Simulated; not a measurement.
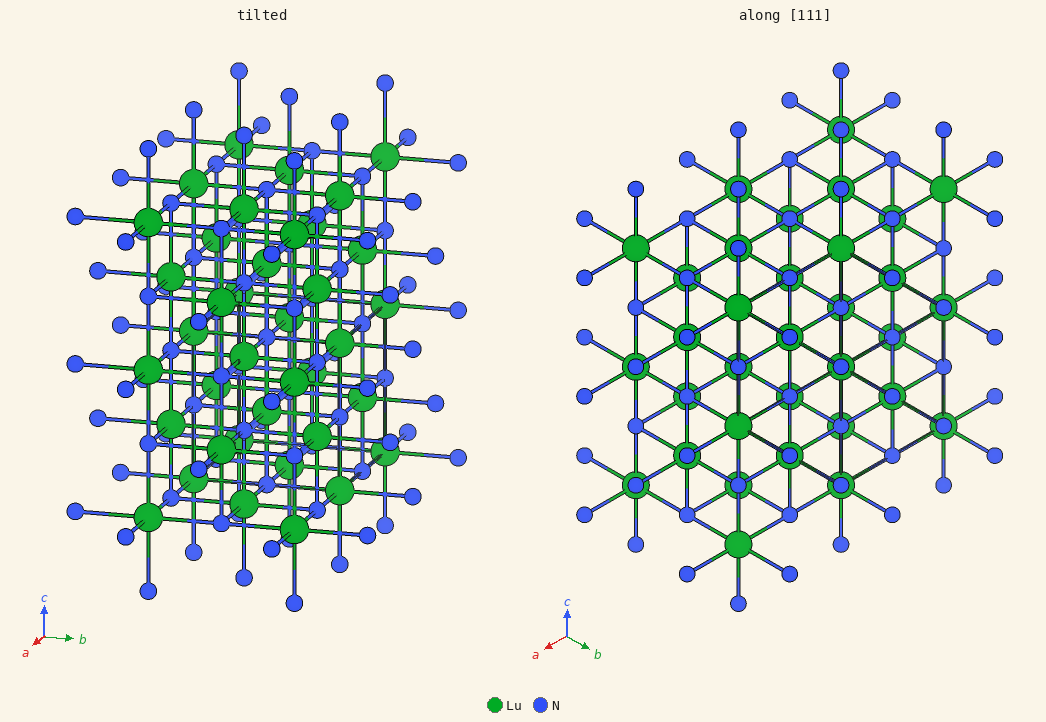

Ball-and-stick representation of a periodic structure, projected slightly off an axis and along [111]. The structure is repeated 2×1×2 times; solid lines mark one conventional unit cell. Some atoms of the next cells are drawn as well.

What can be read from this drawing?

Chemical formula LuN. The atoms follow space group Fm-3m (No. 225); the Bravais lattice is face-centred cubic. Its structure type: rock salt (NaCl type). Cell content 4 Lu, 4 N; Z = 4. About every Lu there are six N in an octahedral arrangement. N is linked to six Lu in an octahedral arrangement. The bonds build a three-dimensional framework.

The structure was taken from a structure as deposited in the Crystallography Open Database. Earlier steps of the study, as a rule a relaxation of our own, may have changed the cell and positions, so they can lie some per cent off the listed ones. It was the input of a calculation with the program.

At this level of theory the run's own cell isn't at rest (stretched, at -7 GPa), so its distances can differ from those at equilibrium, the more so the softer the solid.

Cost: the run behind this (2 atoms in its input) took 16 s of wall time on one thread of Arm Neoverse V2, with a peak memory of 0.35 GiB. The command was `dft run input.yaml --threads 1 --pin off --max-ram 2048MiB --backend cpu --events-out ev --progress --plain --runs-dir out`. The host was shared with other jobs. The program was a development build.
